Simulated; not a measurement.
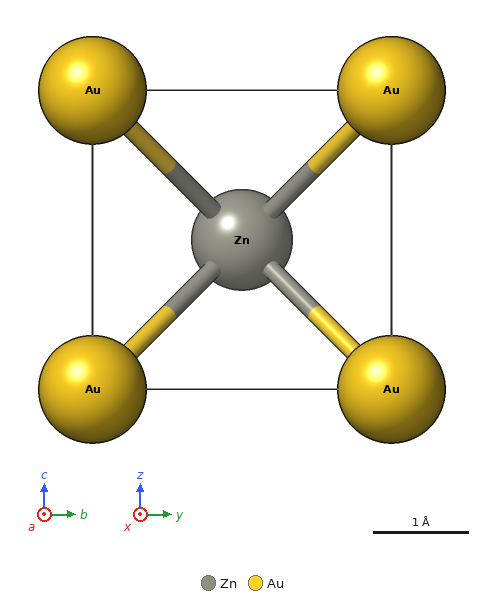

Crystalline ZnAu (Pm-3m): the ratio of the cell's length along z to its lengths across, counted as 1 for the reference, is changed at fixed volume (a tetragonal or Bain path), with the atoms kept at their fractional coordinates. x, y and z are the Cartesian axes of the input. The picture shows the reference cell. Style: ball-and-stick. Shown: the cell of the calculation, along the a axis.

All numbers below come from an electronic-structure code, DFT PBEsol, scalar-relativistic, plane waves, PAW. Settings: plane-wave cutoff 420 eV; k-point mesh 16 × 16 × 16; occupations gaussian; smearing width 0.15 eV; no spin polarisation. Energies (free energies at the smearing named) are counted from the cell as listed in its source, which wasn't relaxed.

Input
```yaml
crystal:
  lattice:
    - [3.147, 0.0, 0.0]
    - [0.0, 3.147, 0.0]
    - [0.0, 0.0, 3.147]
  atoms:
    - { symbol: Zn, position: [0.5, 0.5, 0.5] }
    - { symbol: Au, position: [0.0, 0.0, 0.0] }
basis:
  ecutwfc: 420
kpoints:
  mp_grid: { grid: [16, 16, 16] }
hamiltonian:
  xc: pbesol
scf:
  occupations: { method: gaussian, width: 0.15 }
output:
  forces: true
  stress: true
  eigenvalues: true
  write_density: true
  write_potential: true
  elf: true
  volumetric_format: npy
```

Run as
```bash
dft run input.yaml --threads 1 --pin off --max-ram 2560MiB --backend cpu --events-out ev --progress --plain --runs-dir out
```

### What energies does the calculation give (the relative ratio: 0.650, 0.707, 0.780, 0.850, 0.920, 0.960, 1.000, 1.050, 1.100, 1.200, 1.300, 1.414, 1.500)?

```csv
axial ratio over its reference value,energy change (meV/atom)
0.650,505
0.707,202
0.780,58
0.850,16
0.920,3
0.960,1
1.000,0
1.050,1
1.100,3
1.200,8
1.300,22
1.414,45
1.500,72
```

The lowest computed point lies at the relative ratio 1.00 (0 meV/atom). The unrelaxed reference is under a pressure of −2.5 GPa. The distortion takes the space group from Pm-3m to P4/mmm. At the relative ratio 1.50 the cell of the drawing goes a 3.147 → 2.749 Å, b 3.147 → 2.749 Å, c 3.147 → 4.124 Å.

The computed profile:

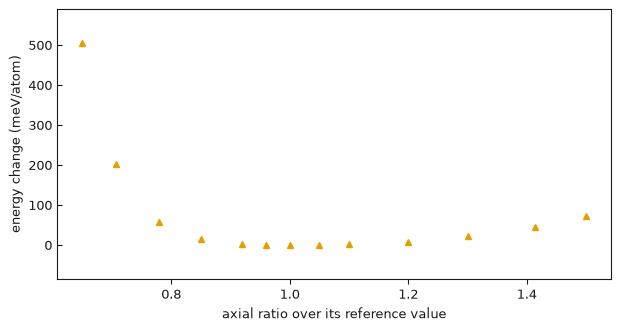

Time and hardware: 13 of the runs behind this (PBEsol single point; inputs of 2 atoms) took 7.6 to 19 s of wall time each (median 13 s), on one thread of Arm Neoverse V1. The hosts were shared, so the times are rough. The program was a development build.
